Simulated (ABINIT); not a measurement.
## Run report: Mg, projected density-of-states run (part 1 of 2)

- system: Mg (Im-3m, 1 atom in the cell)
- method: Kohn-Sham DFT of a periodic cell, PBEsol, PseudoDojo NC SR PBEsol v0.4.1 standard, spin-polarised (ABINIT 10.8.3)

The structure derives from a Materials Project entry.

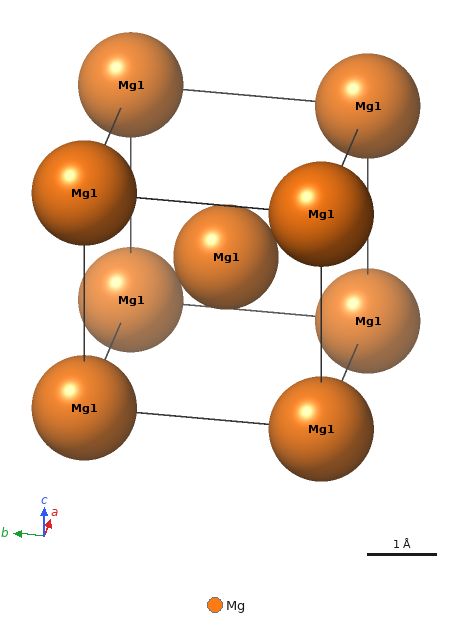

The input geometry (spheres-only view of the cell 2 times as large as that of the calculation, set on its symmetry axes, seen at an oblique angle; atoms are numbered from 1 in the order of the input).

Key numbers:

- outcome: converged
- space group (tolerance 0.01 Å): Im-3m (229)
- electrons treated: 10
- free energy: −1613.7685 eV
- Fermi energy: 4.165 eV
- gap on the k-point mesh: none (metallic)
- net moment of the cell: 0.00 μB
- pressure: 0.28 GPa
- largest force (length of the vector): under 0.001 eV/Å
- hardware: 1 thread of Arm Neoverse V2, 128 GiB of memory available, shared host
- wall time: 3.7 min
- peak memory: 0.21 GiB

Remarks:

Points of doubt noted for this run: libxc opposed gradients.

The input:
```
ndtset 2

pp_dirpath "./"
pseudos "Mg.upf"

structure "poscar:POSCAR"
natom 1

ecut 42.0

ixc -116133

occopt 3
tsmear 0.1 eV

nsppol 2
spinat
     0.0000000000     0.0000000000     0.5000000000

nstep 100

iomode 3
prtwf 0
prteig 0
prtebands 0
prtden1 1
prtvha1 1
prtvclmb1 1
prtpot1 1

kptopt1 1
ngkpt1 11 11 11
nshiftk1 1
shiftk1 0.0 0.0 0.0
nband1 9
tolvrs1 1.0e-10

iscf2 -3
getden2 1
nband2 11
nbdbuf2 2
tolwfr2 1.0e-10
kptopt2 1
ngkpt2 15 15 15
nshiftk2 1
shiftk2 0.0 0.0 0.0
prtdos2 3
dosdeltae2 0.02 eV
natsph 1
iatsph 1
```

File POSCAR:
```
Mg
1.0
   -1.7727644967      1.7727644967      1.7727644967
    1.7727644967     -1.7727644967      1.7727644967
    1.7727644967      1.7727644967     -1.7727644967
Mg
1
Direct
    0.0000000000      0.0000000000      0.0000000000  Mg
```

Launched with:
```bash
abinit run.abi > log 2>&1
```

Output:
```
.Version 10.8.3 of ABINIT
 DATASET    1 : space group Im -3 m (#229); Bravais cI (body-center cubic)
================================================================================
 Values of the parameters that define the memory need for DATASET  1.
     intxc =       0    ionmov =       0      iscf =       7    lmnmax =       4
     lnmax =       4     mgfft =      36  mpssoang =       2    mqgrid =    3001
     natom =       1  nloc_mem =       1    nspden =       2   nspinor =       1
    nsppol =       2      nsym =      48    n1xccc =       0    ntypat =       1
    occopt =       3   xclevel =       2
       mpw =        1972          nfft =       46656          nkpt =          56
================================================================================
================================================================================

 DATASET    2 : space group Im -3 m (#229); Bravais cI (body-center cubic)
================================================================================
 Values of the parameters that define the memory need for DATASET  2.
     intxc =       0    ionmov =       0      iscf =      -3    lmnmax =       4
     lnmax =       4     mgfft =      36  mpssoang =       2    mqgrid =    3001
     natom =       1  nloc_mem =       1    nspden =       2   nspinor =       1
    nsppol =       2      nsym =      48    n1xccc =       0    ntypat =       1
    occopt =       3   xclevel =       2
       mpw =        1969          nfft =       46656          nkpt =         120
================================================================================
================================================================================

--------------------------------------------------------------------------------
------------- Echo of variables that govern the present computation ------------
--------------------------------------------------------------------------------
 -outvars: echo values of preprocessed input variables --------
            acell      1.0000000000E+00  1.0000000000E+00  1.0000000000E+00 Bohr
              amu      2.43050000E+01
        dosdeltae1     0.00000000E+00 Hartree
        dosdeltae2     7.34986444E-04 Hartree
             ecut      4.20000000E+01 Hartree
           getden1          0
           getden2          1
           iatsph2       1
             iscf1          7
             iscf2         -3
                       outvar_i_n : Printing only first  50 k-points.
              ixc     -116133
           jdtset        1    2
                       outvar_i_n : Printing only first  50 k-points.
         kptrlatt1      11    0    0      0   11    0      0    0   11
         kptrlatt2      15    0    0      0   15    0      0    0   15
          kptrlen1     6.38268226E+01
          kptrlen2     8.70365763E+01
            natom           1
           natsph2       1
            nband1          9
            nband2         11
           nbdbuf1          0
           nbdbuf2          2
           ndtset           2
            ngfft          36      36      36
             nkpt1         56
             nkpt2        120
           nspden           2
           nsppol           2
            nstep         100
             nsym          48
           ntypat           1
                       prtocc : prtvol=0, do not print more k-points.
                       1.000000  1.000000  1.000000  1.000000  1.000000  0.000000
                       0.000000  0.000000  0.000000
                       1.000000  1.000000  1.000000  1.000000  1.000000  0.000000
                       0.000000  0.000000  0.000000
                       1.000000  1.000000  1.000000  1.000000  1.000000  0.000000
                       0.000000  0.000000  0.000000
                       1.000000  1.000000  1.000000  1.000000  1.000000  0.000000
                       0.000000  0.000000  0.000000
                       1.000000  1.000000  1.000000  1.000000  1.000000  0.000000
                       0.000000  0.000000  0.000000
                       1.000000  1.000000  1.000000  1.000000  1.000000  0.000000
                       0.000000  0.000000  0.000000
                       1.000000  1.000000  1.000000  1.000000  1.000000  0.000000
                       0.000000  0.000000  0.000000
                       1.000000  1.000000  1.000000  1.000000  1.000000  0.000000
                       0.000000  0.000000  0.000000
                       1.000000  1.000000  1.000000  1.000000  1.000000  0.000000
                       0.000000  0.000000  0.000000
                       1.000000  1.000000  1.000000  1.000000  1.000000  0.000000
                       0.000000  0.000000  0.000000
                       1.000000  1.000000  1.000000  1.000000  1.000000  0.000000
                       0.000000  0.000000  0.000000
                       1.000000  1.000000  1.000000  1.000000  1.000000  0.000000
                       0.000000  0.000000  0.000000
                       1.000000  1.000000  1.000000  1.000000  1.000000  0.000000
                       0.000000  0.000000  0.000000
                       1.000000  1.000000  1.000000  1.000000  1.000000  0.000000
                       0.000000  0.000000  0.000000
                       1.000000  1.000000  1.000000  1.000000  1.000000  0.000000
                       0.000000  0.000000  0.000000
                       1.000000  1.000000  1.000000  1.000000  1.000000  0.000000
                       0.000000  0.000000  0.000000
                       1.000000  1.000000  1.000000  1.000000  1.000000  0.000000
                       0.000000  0.000000  0.000000
                       1.000000  1.000000  1.000000  1.000000  1.000000  0.000000
                       0.000000  0.000000  0.000000
                       1.000000  1.000000  1.000000  1.000000  1.000000  0.000000
                       0.000000  0.000000  0.000000
                       1.000000  1.000000  1.000000  1.000000  1.000000  0.000000
                       0.000000  0.000000  0.000000
                       1.000000  1.000000  1.000000  1.000000  1.000000  0.000000
                       0.000000  0.000000  0.000000
                       1.000000  1.000000  1.000000  1.000000  1.000000  0.000000
                       0.000000  0.000000  0.000000
                       1.000000  1.000000  1.000000  1.000000  1.000000  0.000000
                       0.000000  0.000000  0.000000
                       1.000000  1.000000  1.000000  1.000000  1.000000  0.000000
                       0.000000  0.000000  0.000000
                       1.000000  1.000000  1.000000  1.000000  1.000000  0.000000
                       0.000000  0.000000  0.000000
                       1.000000  1.000000  1.000000  1.000000  1.000000  0.000000
                       0.000000  0.000000  0.000000
                       1.000000  1.000000  1.000000  1.000000  1.000000  0.000000
                       0.000000  0.000000  0.000000
                       1.000000  1.000000  1.000000  1.000000  1.000000  0.000000
                       0.000000  0.000000  0.000000
                       1.000000  1.000000  1.000000  1.000000  1.000000  0.000000
                       0.000000  0.000000  0.000000
                       1.000000  1.000000  1.000000  1.000000  1.000000  0.000000
                       0.000000  0.000000  0.000000
                       1.000000  1.000000  1.000000  1.000000  1.000000  0.000000
                       0.000000  0.000000  0.000000
                       1.000000  1.000000  1.000000  1.000000  1.000000  0.000000
                       0.000000  0.000000  0.000000
                       1.000000  1.000000  1.000000  1.000000  1.000000  0.000000
                       0.000000  0.000000  0.000000
                       1.000000  1.000000  1.000000  1.000000  1.000000  0.000000
                       0.000000  0.000000  0.000000
                       1.000000  1.000000  1.000000  1.000000  1.000000  0.000000
                       0.000000  0.000000  0.000000
                       1.000000  1.000000  1.000000  1.000000  1.000000  0.000000
                       0.000000  0.000000  0.000000
                       1.000000  1.000000  1.000000  1.000000  1.000000  0.000000
                       0.000000  0.000000  0.000000
                       1.000000  1.000000  1.000000  1.000000  1.000000  0.000000
                       0.000000  0.000000  0.000000
                       1.000000  1.000000  1.000000  1.000000  1.000000  0.000000
                       0.000000  0.000000  0.000000
                       1.000000  1.000000  1.000000  1.000000  1.000000  0.000000
                       0.000000  0.000000  0.000000
                       1.000000  1.000000  1.000000  1.000000  1.000000  0.000000
                       0.000000  0.000000  0.000000
                       1.000000  1.000000  1.000000  1.000000  1.000000  0.000000
                       0.000000  0.000000  0.000000
                       1.000000  1.000000  1.000000  1.000000  1.000000  0.000000
                       0.000000  0.000000  0.000000
                       1.000000  1.000000  1.000000  1.000000  1.000000  0.000000
                       0.000000  0.000000  0.000000
                       1.000000  1.000000  1.000000  1.000000  1.000000  0.000000
                       0.000000  0.000000  0.000000
                       1.000000  1.000000  1.000000  1.000000  1.000000  0.000000
                       0.000000  0.000000  0.000000
                       1.000000  1.000000  1.000000  1.000000  1.000000  0.000000
                       0.000000  0.000000  0.000000
                       1.000000  1.000000  1.000000  1.000000  1.000000  0.000000
                       0.000000  0.000000  0.000000
                       1.000000  1.000000  1.000000  1.000000  1.000000  0.000000
                       0.000000  0.000000  0.000000
                       1.000000  1.000000  1.000000  1.000000  1.000000  0.000000
                       0.000000  0.000000  0.000000
                       prtocc : prtvol=0, do not print more k-points.
                       prtocc : prtvol=0, do not print more k-points.
                       1.000000  1.000000  1.000000  1.000000  1.000000  0.000000
                       0.000000  0.000000  0.000000  0.000000  0.000000
                       1.000000  1.000000  1.000000  1.000000  1.000000  0.000000
                       0.000000  0.000000  0.000000  0.000000  0.000000
                       1.000000  1.000000  1.000000  1.000000  1.000000  0.000000
                       0.000000  0.000000  0.000000  0.000000  0.000000
                       1.000000  1.000000  1.000000  1.000000  1.000000  0.000000
                       0.000000  0.000000  0.000000  0.000000  0.000000
                       1.000000  1.000000  1.000000  1.000000  1.000000  0.000000
                       0.000000  0.000000  0.000000  0.000000  0.000000
                       1.000000  1.000000  1.000000  1.000000  1.000000  0.000000
                       0.000000  0.000000  0.000000  0.000000  0.000000
                       1.000000  1.000000  1.000000  1.000000  1.000000  0.000000
                       0.000000  0.000000  0.000000  0.000000  0.000000
                       1.000000  1.000000  1.000000  1.000000  1.000000  0.000000
                       0.000000  0.000000  0.000000  0.000000  0.000000
                       1.000000  1.000000  1.000000  1.000000  1.000000  0.000000
                       0.000000  0.000000  0.000000  0.000000  0.000000
                       1.000000  1.000000  1.000000  1.000000  1.000000  0.000000
                       0.000000  0.000000  0.000000  0.000000  0.000000
                       1.000000  1.000000  1.000000  1.000000  1.000000  0.000000
                       0.000000  0.000000  0.000000  0.000000  0.000000
                       1.000000  1.000000  1.000000  1.000000  1.000000  0.000000
                       0.000000  0.000000  0.000000  0.000000  0.000000
                       1.000000  1.000000  1.000000  1.000000  1.000000  0.000000
                       0.000000  0.000000  0.000000  0.000000  0.000000
                       1.000000  1.000000  1.000000  1.000000  1.000000  0.000000
                       0.000000  0.000000  0.000000  0.000000  0.000000
                       1.000000  1.000000  1.000000  1.000000  1.000000  0.000000
                       0.000000  0.000000  0.000000  0.000000  0.000000
                       1.000000  1.000000  1.000000  1.000000  1.000000  0.000000
                       0.000000  0.000000  0.000000  0.000000  0.000000
                       1.000000  1.000000  1.000000  1.000000  1.000000  0.000000
                       0.000000  0.000000  0.000000  0.000000  0.000000
                       1.000000  1.000000  1.000000  1.000000  1.000000  0.000000
                       0.000000  0.000000  0.000000  0.000000  0.000000
                       1.000000  1.000000  1.000000  1.000000  1.000000  0.000000
                       0.000000  0.000000  0.000000  0.000000  0.000000
                       1.000000  1.000000  1.000000  1.000000  1.000000  0.000000
                       0.000000  0.000000  0.000000  0.000000  0.000000
                       1.000000  1.000000  1.000000  1.000000  1.000000  0.000000
                       0.000000  0.000000  0.000000  0.000000  0.000000
                       1.000000  1.000000  1.000000  1.000000  1.000000  0.000000
                       0.000000  0.000000  0.000000  0.000000  0.000000
                       1.000000  1.000000  1.000000  1.000000  1.000000  0.000000
                       0.000000  0.000000  0.000000  0.000000  0.000000
                       1.000000  1.000000  1.000000  1.000000  1.000000  0.000000
                       0.000000  0.000000  0.000000  0.000000  0.000000
                       1.000000  1.000000  1.000000  1.000000  1.000000  0.000000
                       0.000000  0.000000  0.000000  0.000000  0.000000
                       1.000000  1.000000  1.000000  1.000000  1.000000  0.000000
                       0.000000  0.000000  0.000000  0.000000  0.000000
                       1.000000  1.000000  1.000000  1.000000  1.000000  0.000000
                       0.000000  0.000000  0.000000  0.000000  0.000000
                       1.000000  1.000000  1.000000  1.000000  1.000000  0.000000
                       0.000000  0.000000  0.000000  0.000000  0.000000
                       1.000000  1.000000  1.000000  1.000000  1.000000  0.000000
                       0.000000  0.000000  0.000000  0.000000  0.000000
                       1.000000  1.000000  1.000000  1.000000  1.000000  0.000000
                       0.000000  0.000000  0.000000  0.000000  0.000000
                       1.000000  1.000000  1.000000  1.000000  1.000000  0.000000
                       0.000000  0.000000  0.000000  0.000000  0.000000
                       1.000000  1.000000  1.000000  1.000000  1.000000  0.000000
                       0.000000  0.000000  0.000000  0.000000  0.000000
                       1.000000  1.000000  1.000000  1.000000  1.000000  0.000000
                       0.000000  0.000000  0.000000  0.000000  0.000000
                       1.000000  1.000000  1.000000  1.000000  1.000000  0.000000
                       0.000000  0.000000  0.000000  0.000000  0.000000
                       1.000000  1.000000  1.000000  1.000000  1.000000  0.000000
                       0.000000  0.000000  0.000000  0.000000  0.000000
                       1.000000  1.000000  1.000000  1.000000  1.000000  0.000000
                       0.000000  0.000000  0.000000  0.000000  0.000000
                       1.000000  1.000000  1.000000  1.000000  1.000000  0.000000
                       0.000000  0.000000  0.000000  0.000000  0.000000
                       1.000000  1.000000  1.000000  1.000000  1.000000  0.000000
                       0.000000  0.000000  0.000000  0.000000  0.000000
                       1.000000  1.000000  1.000000  1.000000  1.000000  0.000000
                       0.000000  0.000000  0.000000  0.000000  0.000000
                       1.000000  1.000000  1.000000  1.000000  1.000000  0.000000
                       0.000000  0.000000  0.000000  0.000000  0.000000
                       1.000000  1.000000  1.000000  1.000000  1.000000  0.000000
                       0.000000  0.000000  0.000000  0.000000  0.000000
                       1.000000  1.000000  1.000000  1.000000  1.000000  0.000000
                       0.000000  0.000000  0.000000  0.000000  0.000000
                       1.000000  1.000000  1.000000  1.000000  1.000000  0.000000
                       0.000000  0.000000  0.000000  0.000000  0.000000
                       1.000000  1.000000  1.000000  1.000000  1.000000  0.000000
                       0.000000  0.000000  0.000000  0.000000  0.000000
                       1.000000  1.000000  1.000000  1.000000  1.000000  0.000000
                       0.000000  0.000000  0.000000  0.000000  0.000000
                       1.000000  1.000000  1.000000  1.000000  1.000000  0.000000
```
